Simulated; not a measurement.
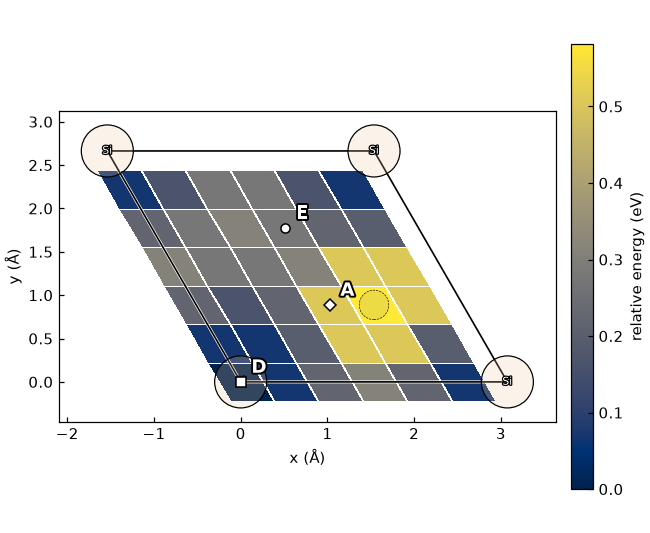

Cu on a SiC(111) slab cut from the F-43m phase, its upper half relaxed before the scan (24 atoms of substrate and one adsorbate in a 2 × 2 cell). Cu is moved over the surface cell at a fixed height above a rigid substrate; the origin of the map has the adsorbate above Si21; the height is held at 2.80 Å. Places are given modulo a cell vector. The map is drawn in real space over the plane of the surface. Grid: 6 × 6 points; 10 points were computed and 26 follow by symmetry. Places are given in fractions of the 1 × 1 surface cell. Energies: eV, counted from the lowest grid point. Energies and slopes of some neighbouring points disagree (a jump in structure or state, or too coarse a mesh). The magnetic moment jumps between some neighbouring points. At a fixed height the lowest place need not be the adsorption site. The calculation used an electronic-structure code, DFT PBE+D3(BJ), scalar-relativistic, plane waves, PAW. Settings: cutoff 420 eV, k-mesh 6×6×1, gaussian smearing 0.05 eV, spin-polarised.

In the figure: one coloured cell a grid point, labelled circles for the atoms of the top layer and small ones for the second layer, the outline of one cell of the plane, lettered points.

> Is D the lowest point of the computed grid?

Yes. D, at the top site over a surface Si atom, (0/6, 0/6) of the cell vectors, has the lowest energy of the grid.

> Rank the lettered points by energy, lowest first.

D (0.000 eV), E (0.280 eV), A (0.506 eV).

PAW datasets: the set soft_1.

Time and hardware: a run of the calculation behind this (25 atoms in its input) took 1.8 h on 2 threads of Arm Neoverse N1. The command was `dft run input.yaml --threads 2 --pin off --max-ram 6144MiB --backend cpu --events-out ev --progress --plain --runs-dir out`. The host was shared, so the time is rough. The program was a development build.
